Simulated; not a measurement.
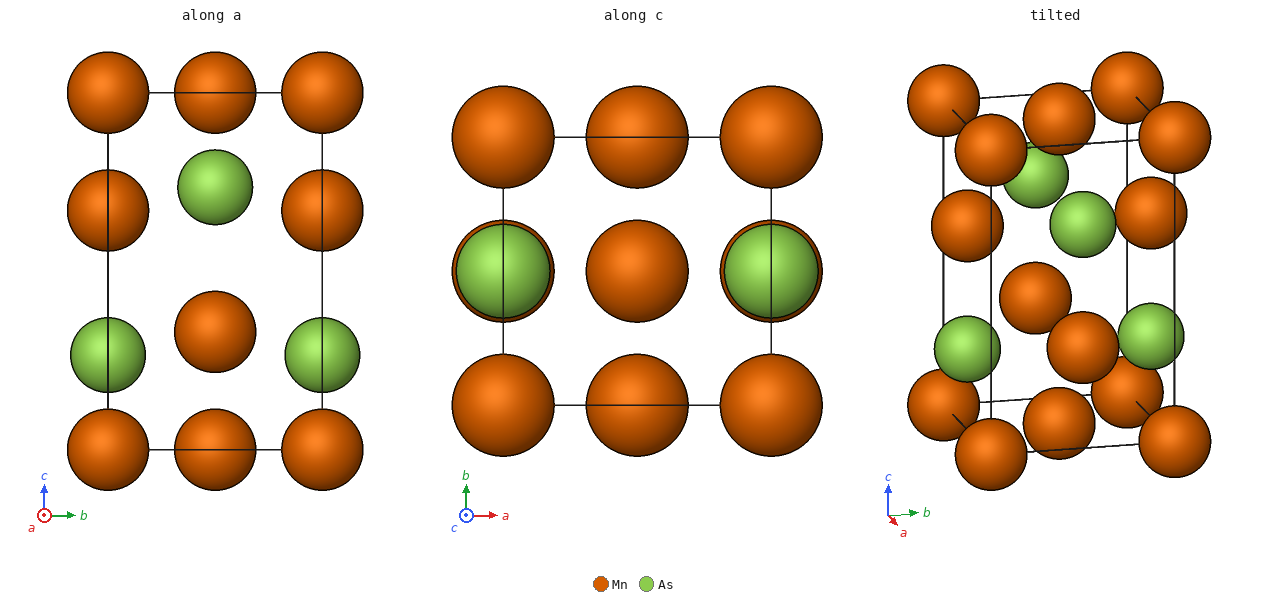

Shown here is a spheres-only view of the crystal, taken along the a axis, along the c axis and slightly off an axis. Thin lines show the conventional unit cell, with boundary atoms drawn in all their periodic places.

Unit-cell dimensions: a = 3.98 Å, b = 3.98 Å, c = 6.63 Å, α = 90.00°, β = 90.00°, γ = 90.00°.

### What is the formula unit?

Mn2As. The cell holds 4 Mn, 2 As, counting shared atoms by their share.

### Determine the space group.

P4/nmm (No. 129), with Mn on 2a, Mn on 2c and As on 2c.

Starting structure: a structure as deposited in the Crystallography Open Database. Earlier steps of the study may have refined or changed the cell and positions. It went into a calculation with the program.

At this level of theory the cell isn't at rest (stretched, at -16 GPa), so its distances can differ from those at equilibrium, the more so the softer the solid.

Run time: a run of the PBEsol single point behind this (6 atoms in its input) took 1.7 min (wall time) on one thread of Arm Neoverse V2, with a peak memory of 0.89 GiB. The host was shared with other jobs. The program was a development build.
